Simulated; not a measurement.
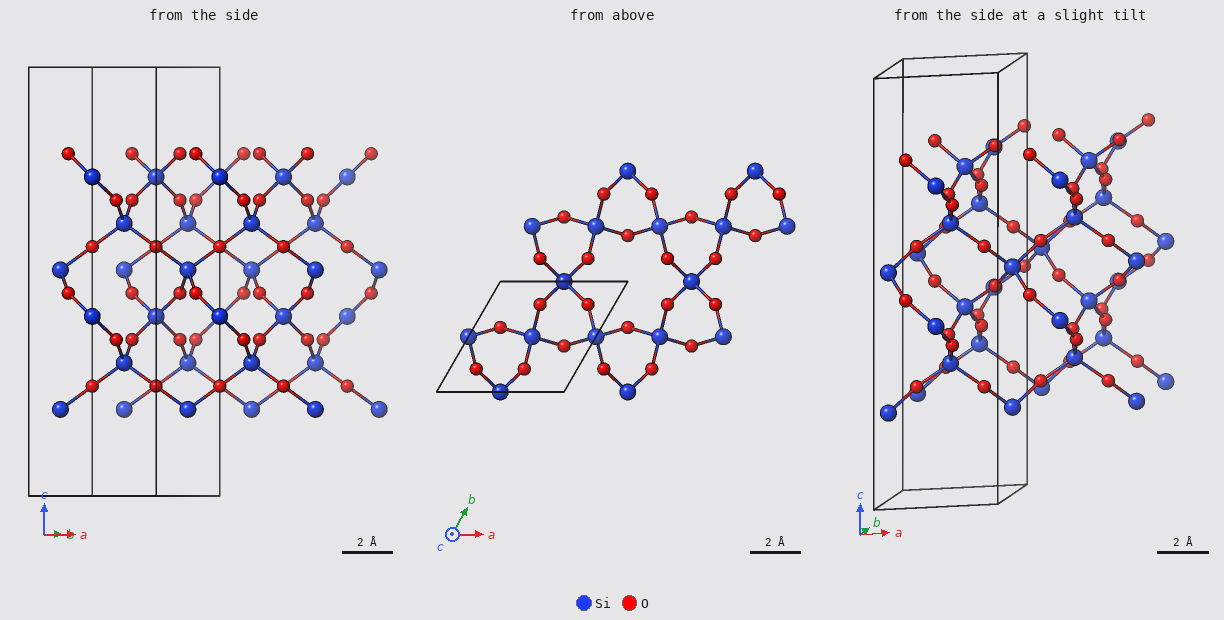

A ball-and-stick picture of a periodic slab, seen from the side, from above and from the side at a slight tilt. The surface normal points up in side views; the box is the simulation cell. 2×2 cells are drawn in the plane, with atoms at the edges repeated.

The cell holds 6 Si, 12 O.

Name the terminations.

The top face ends in O, the bottom face in Si. The faces differ, so the slab can carry a dipole.

How far apart are the outermost atoms along the normal?

About 10 Å from the lowest to the highest atom, with about 7 Å of vacuum to the next image.

State the number of planes and their content from above.

Twelve planes: O / Si / O / Si / O / Si / O / Si / O / Si / O / Si.

The initial geometry was a measured structure from the Crystallography Open Database. The crystal was then opened or pressed together across a cut. It was the input of a calculation with the program.

At this level of theory the run's own cell isn't at rest (forces up to 1.6 eV/Å), so its distances can differ from those at equilibrium, the more so the softer the solid.

Cost: the PBE single point behind this (18 atoms in its input) took 45 s on 2 threads of Arm Neoverse V2, with a peak memory of 0.87 GiB. Command: `dft run input.yaml --threads 2 --pin off --max-ram 5120MiB --backend cpu --events-out ev --progress --plain --runs-dir out`. The host was shared, so the time is rough. The program was a development build.
